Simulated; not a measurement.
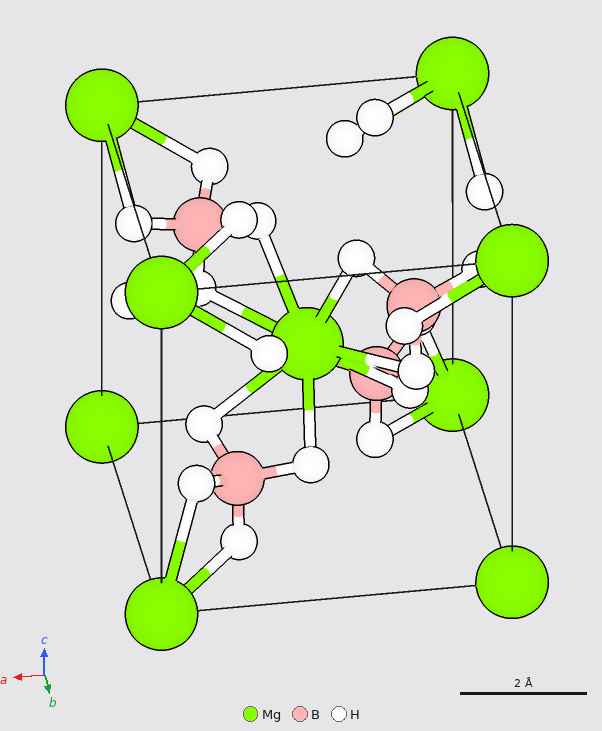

The image is a ball-and-stick drawing of a crystal, viewed from a general direction. The conventional unit cell is outlined; an atom on or near a face, edge or corner is repeated at each equivalent position.

Cell dimensions are a = 5.65 Å, b = 5.65 Å, c = 6.04 Å, α = 90.00°, β = 90.00°, γ = 90.00°.

The composition is MgB₂H₈.

Which atoms are bonded to Mg?

Answer. Eight H at about 2.1 to 2.2 Å.

Give the coordination environment of B.

Answer. Each B has four H in a distorted tetrahedral arrangement at about 1.2 Å.

Describe the connectivity.

Answer. The bonds build a three-dimensional framework.

The structure comes from a structure listed in the Materials Project. Earlier steps of the study may have refined or changed the cell and positions. An electronic-structure calculation with the program was run on it.

Timing: the run behind this (22 atoms in its input) took 18 s on one thread of Arm Neoverse V2. The host was shared with other jobs. The program was a development build.
